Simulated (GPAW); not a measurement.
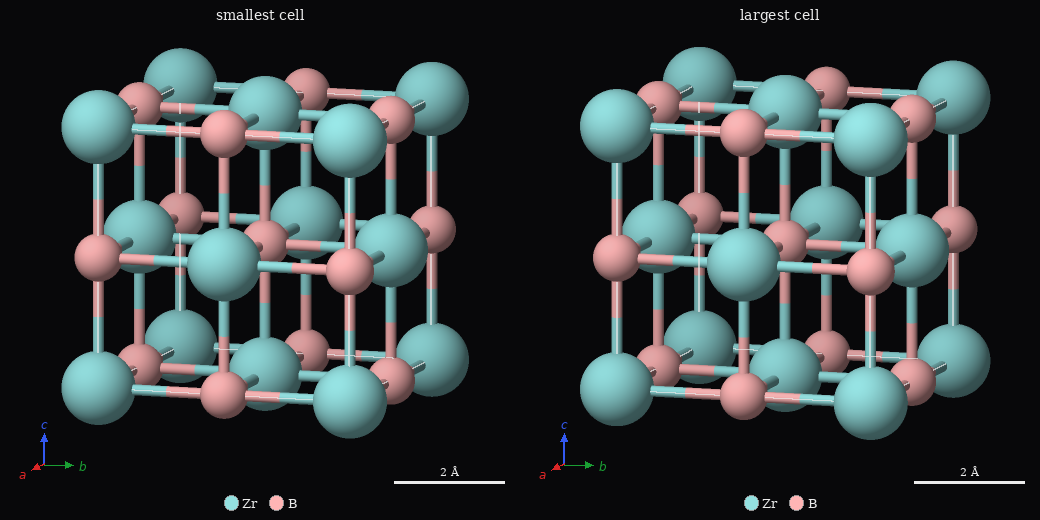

ZrB, rock salt (NaCl type), space group Fm-3m (No. 225), relaxed (cell and atoms, zero pressure) with five choices of dispersion term on top of PBEsol; the smallest and the largest of the relaxed conventional cells are drawn to one scale (sticks follow a distance rule). The start was a structure as deposited in the Crystallography Open Database.

Alike in all runs: GPAW 26.7.0; functional PBEsol; potentials PAW data sets generated in the run's folder for this functional; cutoff 800 eV; k mesh 10 × 10 × 10 on the run's cell of 2 atoms; occupations fermi-dirac, width 0.05 eV; no spin polarisation; no spin-orbit coupling. All runs are metallic.

```tsv
level	volume (Å³/atom)	a (Å)
D3(BJ)-ATM	?	?
D3(BJ)	13.95	4.814
D4	14.16	4.838
none	14.32	4.856
D3	14.08	4.829
```

Fill in the row of D3(BJ)-ATM.

Volume 14.01 Å³/atom; a 4.821 Å. That is between D3(BJ) and D3 in volume.

Order the levels by the relaxed volume, smallest first.

D3(BJ) (13.95 Å³/atom), D3(BJ)-ATM (14.01 Å³/atom), D3 (14.08 Å³/atom), D4 (14.16 Å³/atom), none (14.32 Å³/atom). Rows within a few tenths of a per cent can't be told apart.

Caveat: later steps reuse the first step's grids; the relaxed volumes lie +11 to +14 % from the starting cell, and so large an expansion in one run leaves the basis less converged; pairwise dispersion terms can overbind metals strongly.

Time and hardware: 5 timed runs behind this (inputs of 2 atoms) took 46 to 95 s of wall time each (median 47 s), on one thread of Intel Xeon 6975P-C (Granite Rapids). For example: PBEsol+D3(BJ) cell relaxation, 46 s; PBEsol cell relaxation, 47 s; PBEsol+D3 cell relaxation, 48 s; PBEsol+D4 cell relaxation, 95 s. The times give a sense of scale, and aren't a controlled comparison. The hosts were shared with other jobs, which can slow a run.
